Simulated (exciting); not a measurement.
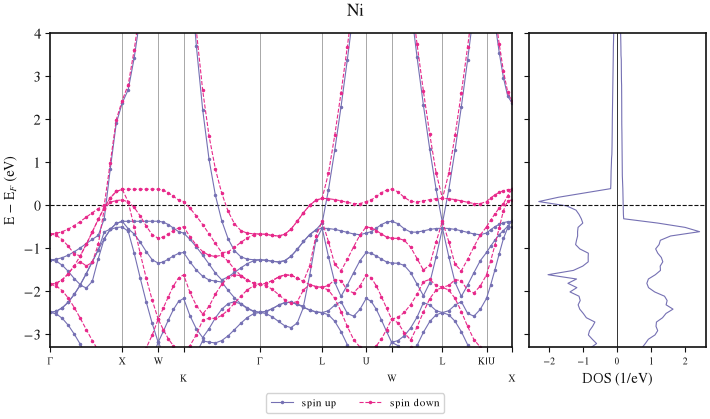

What does this figure show?

Band structure and density of states of fcc Ni, space group Fm-3m (No. 225), 1 atom in the primitive cell (cubic a = 3.475 Å). exciting; LDA, all-electron LAPW+lo, shipped species files, valence relativity iora*, collinear spin, ferromagnetic start, no spin-orbit coupling, 13×13×13 k mesh, Fermi-Dirac smearing of 0.05 eV. Energies are counted from the Fermi level. Spin-down states are drawn negative.

A metal: 1 spin-up and 4 spin-down bands cross the Fermi level along this path. The density of states is about 1.9 per eV and cell at the Fermi level (mean within 0.1 eV) and changes fast nearby: within 0.3 eV it runs from 1.1 to 2.5 per eV and cell. The two spin channels differ: the cell has a net moment of 0.6 μB, with spin up in the majority.

The run ends ferromagnetic, with 0.62 μB a cell. Bands are joined in order of energy, so crossings between the computed points show as kinks or gaps.

The LDA band structure behind this took 2.2 min of wall time on one thread of Arm Neoverse V2. Command: `OMP_NUM_THREADS=1 exciting_smp`. The host was shared with other jobs.
